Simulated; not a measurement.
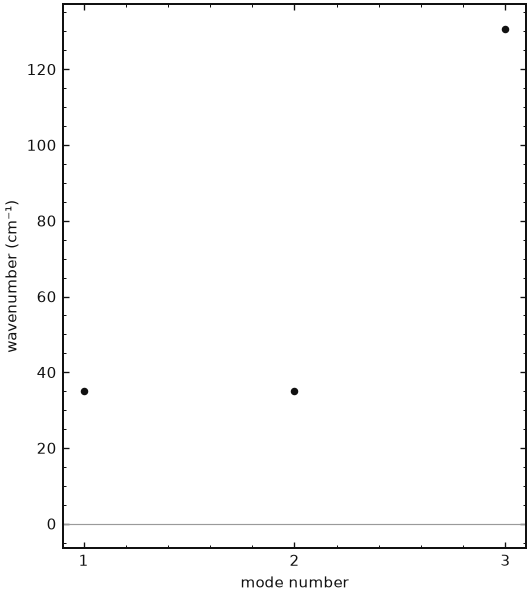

The plot gives the computed zone-centre optical phonon frequencies (the three acoustic modes are left out).

How it was computed, with an electronic-structure code: harmonic phonon frequencies at the zone centre with atoms at rest in the given cell, without the long-range term of polar modes, the three translations left out, imaginary frequencies are negative; plane waves with PAW datasets, Γ-centred k mesh. Level: PBE, no spin polarisation.

For which of these solids was it computed?
A. TiAl, P4/mmm (No. 123), 15.9 Å³/atom
B. Au, P6_3/mmc (No. 194), 18.0 Å³/atom
C. Ag, P6_3/mmc (No. 194), 17.5 Å³/atom

Answer. B, Au: modes from 35.0 to 130.7 cm⁻¹. The others give: Ag, modes from 67.2 to 165.0 cm⁻¹; TiAl, modes from 268.0 to 314.0 cm⁻¹.

For Ag, limits of the calculation: metal sensitive to the k mesh.

For Au, limits of the calculation: metal sensitive to the k mesh.

For TiAl, limits of the calculation: metal sensitive to the k mesh.

Run times: 3 timed runs behind this (PBE phonon) took 48 to 60 s of wall time each, on one thread of AMD EPYC 7R43 (Zen 3) or Intel Xeon 6975P-C (Granite Rapids). The hosts were shared with other jobs. The program was a development build.
